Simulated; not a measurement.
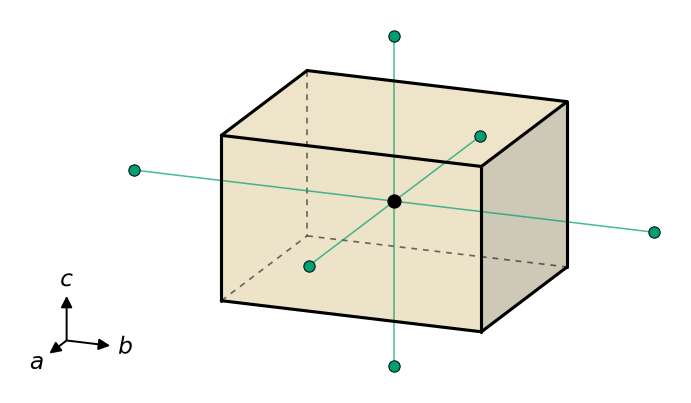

Crystal: FeSe₂, the input geometry of an electronic-structure calculation (not necessarily at equilibrium). The Wigner–Seitz cell of the crystal's lattice, with lines to the lattice points that define its faces. All values are computed from the atomic coordinates in the standard setting (tolerance 0.002 Å).

a = 4.789 Å, b = 5.777 Å, c = 3.579 Å, α = 90.00°, β = 90.00°, γ = 90.00°; lattice centring P.

**Which of Fedorov's five parallelohedra is it?**

A parallelepiped: 6 faces (6 with 4 edges), 12 edges, 8 vertices. Its volume is that of the primitive cell, 99.0 Å³.

**Which lattice vectors do the faces bisect?**

| example | length (Å) | faces | edges of each | area (Å²) |
| --- | --- | --- | --- | --- |
| c | 3.58 | 2 | 4 | 27.7 |
| a | 4.79 | 2 | 4 | 20.7 |
| b | 5.78 | 2 | 4 | 17.1 |

The calculation behind this (6 atoms in its input) took 26 s of wall time on 2 threads (processor not recorded). The program was a development build.
